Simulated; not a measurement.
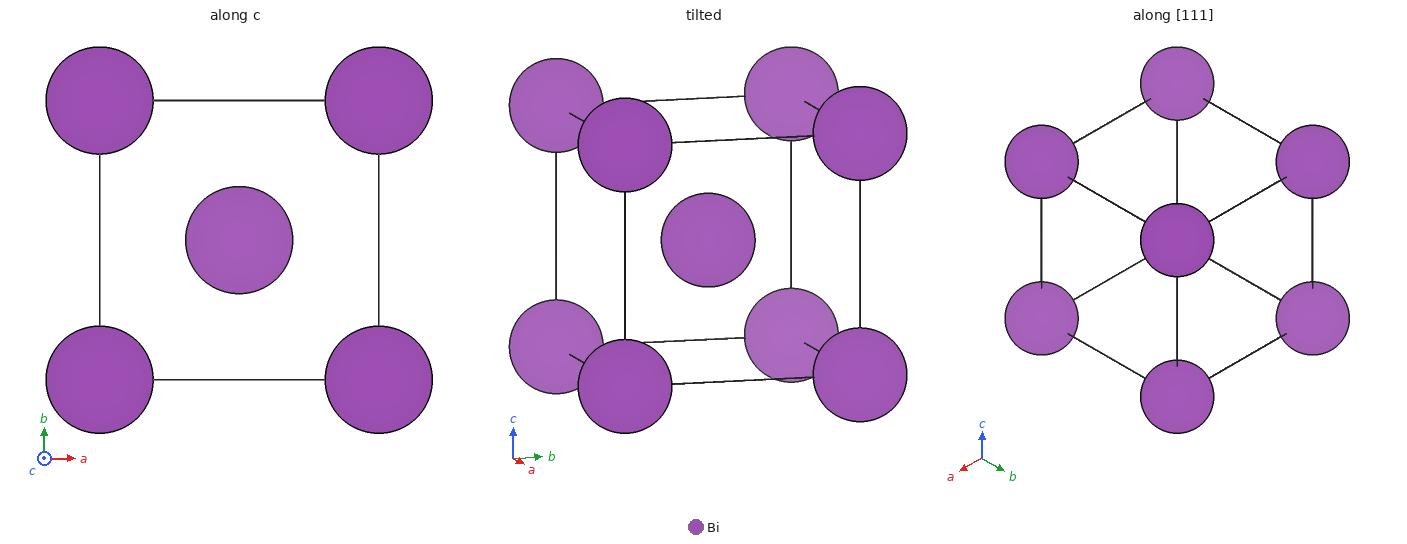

The figure gives a spheres-only picture of the atoms, viewed along the c axis, slightly off an axis and along [111]. The conventional unit cell is outlined; an atom on or near a face, edge or corner is repeated at each equivalent position.

> How many atoms count towards one cell?

2 (bismuth), counting shared atoms by their share.

> To which lattice type does it belong?

Body-centred cubic.

> Space group?

Im-3m (No. 229), with Bi on 2a.

It goes back to a structure listed in the Materials Project. The cell was then strained or its atoms displaced on purpose. It was run through an electronic-structure code as a DFT input.

Cost: the PBE single point behind this needed 2.6 s of wall time on one thread (processor not recorded). The program was a development build.
